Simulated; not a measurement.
BiTeBr: several calculations on one system

Part 1: Relaxation

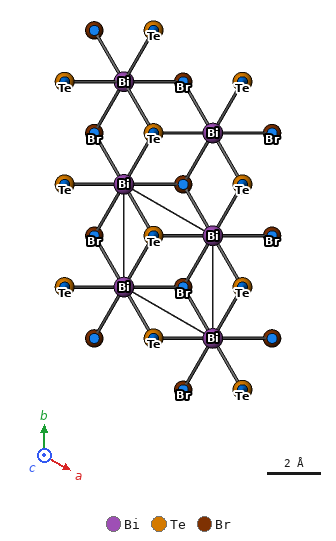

A relaxation of crystalline BiTeBr (set up in P3m1). The starting structure is drawn; blue arrows show the displacements (the part carried along by the change of the cell is left out), magnified 10 times.

A ball-and-stick model of the cell of the calculation, repeated 1 × 2 × 1 with one cell outlined, seen along the c axis.

Case: relaxed at 20 GPa.

Computed with an electronic-structure code, DFT PBE, scalar-relativistic, plane waves, PAW. (plane-wave cutoff 420 eV; k-point mesh 9 × 9 × 6; occupations gaussian; smearing width 0.02 eV; target pressure 20 GPa; no spin polarisation; cell and atoms relaxed; force threshold 0.008 eV/Å; at most 50 steps)

### What happened in the run?

The atom that moves furthest relative to the cell is the Te atom (0.063 Å along +c). By element the largest moves are Te 0.063 Å, Br 0.061 Å, Bi 0.002 Å. The volume changes by −3.6 %, with a = b 3.934 → 3.828 Å (−2.7 %), c 5.921 → 6.027 Å (+1.8 %). Among the contacts that change: Bi–Br 2.945 → 2.960 Å, Bi–Te 2.864 → 2.876 Å. Bond angles that change, for instance: Te–Bi–Te 86.8° → 83.4°, Bi–Te–Bi 86.8° → 83.4°, Te–Bi–Br 94.7° → 98.0°. The space group stays P3m1 (No. 156). Over 5 accepted moves (7 points after the start) the energy rises by 97.7 meV per atom. With the target pressure of 20 GPa, the enthalpy E + pV changes by −20.8 meV per atom. The largest force component goes from 0.74 to 0.00074 eV/Å. Pressure: 18.02 GPa at the start and 19.99 GPa at the end. The line search rejected the trial step at point 1 of the run, counted from 0. The SCF was repeated once at an unchanged geometry on a basis and grid sized afresh for the cell, which shifted the energy by 0.2 meV per atom at most.

Part 2: Relaxation

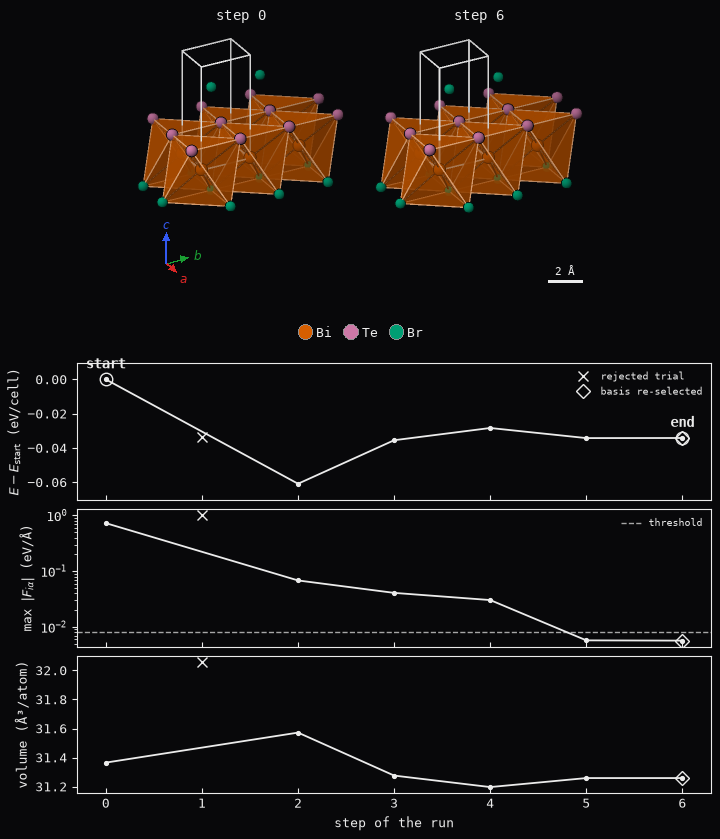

First and last geometry of a relaxation of solid BiTeBr (set up in P3m1), with the history of the run. The picture is a polyhedral view of the cell of the calculation, repeated 1 × 2 × 1 with one cell outlined, seen slightly off an axis.

Case: relaxed at 5 GPa.

Level of theory: DFT PBE, scalar-relativistic, plane waves, PAW. (plane-wave cutoff 420 eV; k-point mesh 9 × 9 × 4; occupations gaussian; smearing width 0.02 eV; target pressure 5 GPa; no spin polarisation; cell and atoms relaxed; force threshold 0.008 eV/Å; at most 50 steps)

Q: Read the history and describe the run.

A: It converged. Over 4 accepted moves (6 points after the start) the energy falls by 34.2 meV per cell of the calculation. With the target pressure of 5 GPa, the enthalpy E + pV changes by −44.1 meV per cell of the calculation. Largest force component: 0.73 eV/Å at the start, 0.0057 eV/Å at the end. The pressure goes from 6.67 to 5.00 GPa. The line search rejected the trial step at point 1 of the run, counted from 0. At 1 point the geometry stayed and the basis and grid were re-selected for the new cell (energy shift of 0.1 meV per cell of the calculation at most each time). The largest move relative to the cell is that of the Br atom, 0.087 Å along −c. Largest moves by element: Br 0.087 Å, Te 0.084 Å, Bi 0.004 Å. The volume changes by −0.3 %, with a = b 4.154 → 4.170 Å (+0.4 %), c 6.296 → 6.226 Å (−1.1 %). Some distances before and after: Bi–Br 3.022 → 3.072 Å, Bi–Te 2.943 → 2.986 Å. The space group stays P3m1 (No. 156).

```json
{"step": "0", "E − E(0), meV/atom": "0.00", "largest force component, eV/Å": "0.7264", "pressure, GPa": "6.67", "volume, Å³/atom": "31.365", "note": ""}
{"step": "1", "E − E(0), meV/atom": "-11.12", "largest force component, eV/Å": "0.9986", "pressure, GPa": "2.47", "volume, Å³/atom": "32.059", "note": "rejected"}
{"step": "2", "E − E(0), meV/atom": "-20.28", "largest force component, eV/Å": "0.0682", "pressure, GPa": "4.71", "volume, Å³/atom": "31.572", "note": ""}
{"step": "3", "E − E(0), meV/atom": "-11.82", "largest force component, eV/Å": "0.0408", "pressure, GPa": "4.98", "volume, Å³/atom": "31.276", "note": ""}
{"step": "4", "E − E(0), meV/atom": "-9.44", "largest force component, eV/Å": "0.0303", "pressure, GPa": "5.15", "volume, Å³/atom": "31.197", "note": ""}
{"step": "5", "E − E(0), meV/atom": "-11.40", "largest force component, eV/Å": "0.0057", "pressure, GPa": "5.00", "volume, Å³/atom": "31.259", "note": ""}
{"step": "6", "E − E(0), meV/atom": "-11.39", "largest force component, eV/Å": "0.0057", "pressure, GPa": "5.00", "volume, Å³/atom": "31.259", "note": "same geometry, new basis"}
```

Part 3: Series

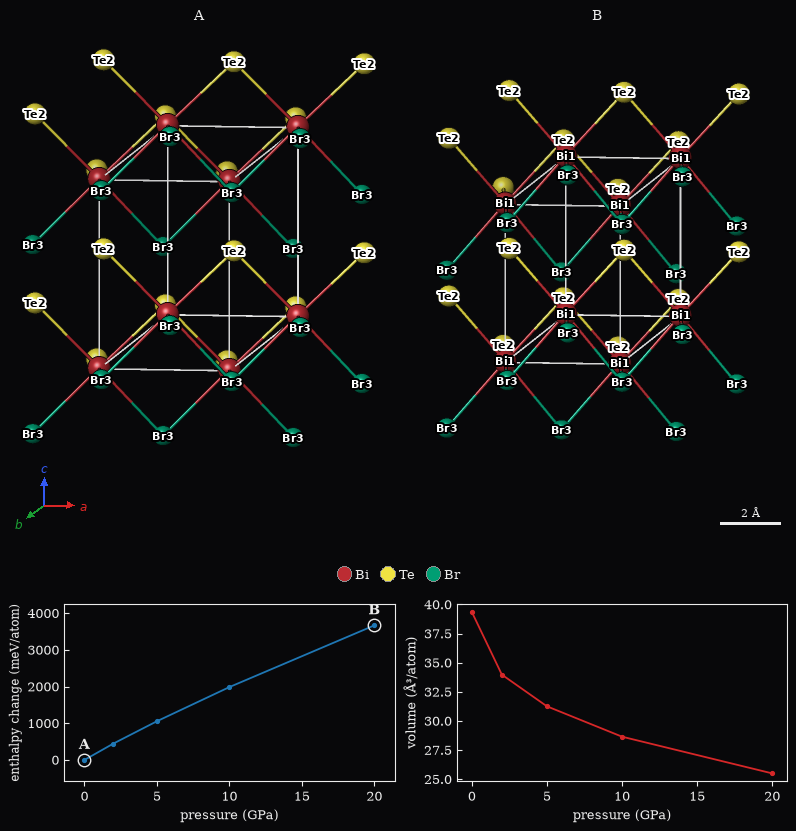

Members of a series of calculations on a crystal of BiTeBr (set up in P3m1), marked on the first curve. A ball-and-stick model of the cell of the calculation, seen from a free direction.

These are results of DFT PBE, scalar-relativistic, plane waves, PAW, not measurements. Set-up: plane-wave cutoff 420 eV; occupations gaussian; smearing width 0.02 eV; no spin polarisation. The k-mesh is chosen for each cell (9×9×4, 9×9×6).

> How does the crystal respond to pressure?

The structure is relaxed at several pressures. A (pressure 0.0 GPa): enthalpy change 0.0 meV/atom, volume 39.36 Å³ per atom. B (pressure 20.0 GPa): enthalpy change 3668 meV/atom, volume 25.50 Å³ per atom. The rest compares A with B. The drawn cell changes as follows: a = b 4.346 → 3.828 Å (−11.9 %), c 7.218 → 6.027 Å (−16.5 %); the volume changes by −35.2 %. Some distances before and after: Bi–Te 3.055 → 2.876 Å, Bi–Br 3.118 → 2.960 Å.

Cost: 5 of the runs behind this (inputs of 3 atoms) took 44 to 96 s of wall time each (median 54 s), on one thread of Intel Xeon at 2.5 GHz (Skylake/Cascade Lake), where recorded. Of these: PBE cell relaxation, 96 s. Launch command of the longest: `dft run input.yaml --threads 1 --pin off --max-ram 2560MiB --backend cpu --events-out ev --progress --plain --runs-dir out`. Some hosts were shared with other jobs. The program was a development build.
